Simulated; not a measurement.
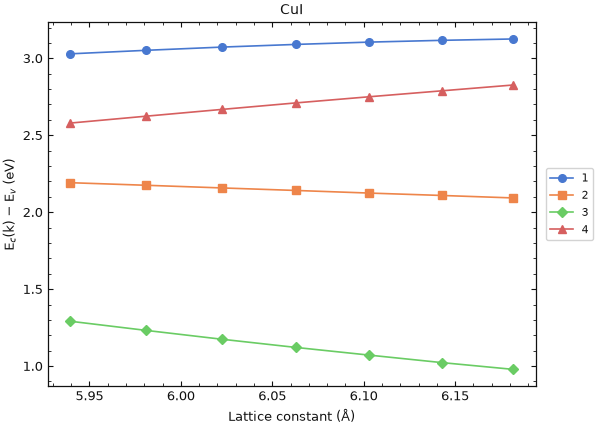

Lowest conduction level at each named k point, counted from the valence-band top at Γ. The curves are numbered.

System: zincblende CuI, space group F-43m (No. 216), 2 atoms in the primitive cell. The cell is scaled uniformly. Method: PBE, all-electron LAPW, no spin polarisation, no spin-orbit coupling, 8×8×8 k mesh, Fermi-Dirac smearing of 0.05 eV.

### Which curve belongs to which k point: K, L, X and Γ?

1 is K; 2 is L; 3 is Γ; 4 is X. Γ falls by 0.31 eV, L falls by 0.10 eV, X rises by 0.25 eV and K rises by 0.10 eV.

### Which of these conduction levels is lowest, and does that change?

The lowest is the one at Γ, over the whole range, so among these points the gap stays direct.

Spin-orbit coupling is left out, which matters for I. LDA, GGA and most meta-GGA functionals understate gaps.

Run times: 7 timed runs behind this (PBE single point; inputs of 2 atoms) needed 21 to 26 s of wall time each (median 22 s), on one thread of Arm Neoverse V1. The hosts were shared with other jobs. The program was a development build.
